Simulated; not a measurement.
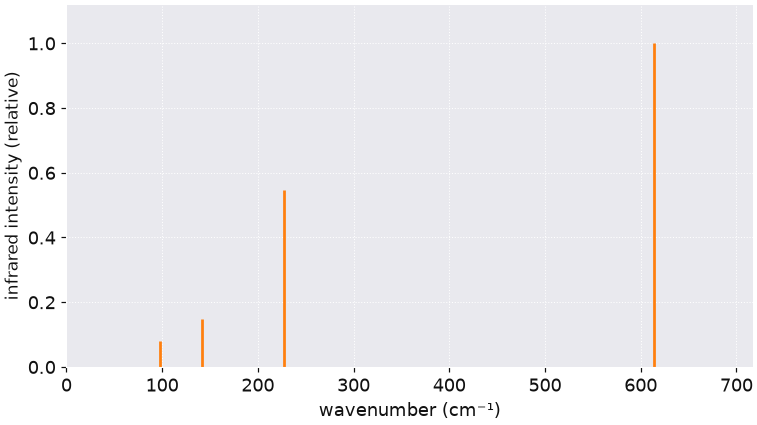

Caption: Infrared spectrum of the zone-centre phonons for K₂HgO₂, space group I4/mmm (No. 139). The spectrum is scaled to its strongest line. These are zero-field (TO) frequencies; inactive modes don't show.

The strongest infrared line is at 613.9 cm⁻¹, followed by 226.8 (55 % of it), 141.9 (15 % of it) and 97.6 (8 % of it).

Computed with an electronic-structure code: perturbation theory at the zone centre of a relaxed insulator, optical modes (intensities summed over a level), dielectric tensors and Born charges, a negative frequency is imaginary, spin-unpolarised plane waves. Level: PBEsol, no spin-orbit coupling.

periodic directions 3; potentials PAW; wave cutoff 420 eV; k mesh 8×8×8.

Structure:
```cif
data_structure
_symmetry_space_group_name_H-M 'P 1'
_symmetry_Int_Tables_number 1
_cell_length_a 7.4578
_cell_length_b 7.4578
_cell_length_c 7.4578
_cell_angle_alpha 149.757
_cell_angle_beta 149.757
_cell_angle_gamma 43.299
_cell_volume 104.95
loop_
_atom_site_label
_atom_site_type_symbol
_atom_site_fract_x
_atom_site_fract_y
_atom_site_fract_z
_atom_site_occupancy
K1 K 0.33052 0.33052 0.00000 1
K2 K 0.66948 0.66948 0.00000 1
Hg1 Hg 0.00000 0.00000 0.00000 1
O1 O 0.14149 0.14149 0.00000 1
O2 O 0.85851 0.85851 0.00000 1
```

Input of the run:
```
crystal:
  lattice:
    - [-1.9455113587, 1.9455113587, 6.9317289419]
    - [1.9455113587, -1.9455113587, 6.9317289419]
    - [1.9455113587, 1.9455113587, -6.9317289419]
  atoms:
    - { symbol: K, position: [0.3305187525, 0.3305187525, 0.0] }
    - { symbol: K, position: [0.6694812475, 0.6694812475, 0.0] }
    - { symbol: Hg, position: [0.0, 0.0, 0.0] }
    - { symbol: O, position: [0.1414899096, 0.1414899096, 0.0] }
    - { symbol: O, position: [0.8585100904, 0.8585100904, 0.0] }
kpoints:
  mp_grid: { grid: [8, 8, 8] }
hamiltonian:
  xc: pbesol
scf:
  occupations: { method: fixed }
phonons:
  method: dfpt
  dielectric: true
  qpoints: [[0, 0, 0]]
  rigid_motions: translations
```

Run as:
```bash
dft run input.yaml --threads 2 --pin off --max-ram 29491MiB --backend cpu --events-out ev --progress --plain --runs-dir out
```

Timing: the PBEsol phonon run behind this took 8.3 min of wall time on 2 threads (processor not recorded). The program was a development build.
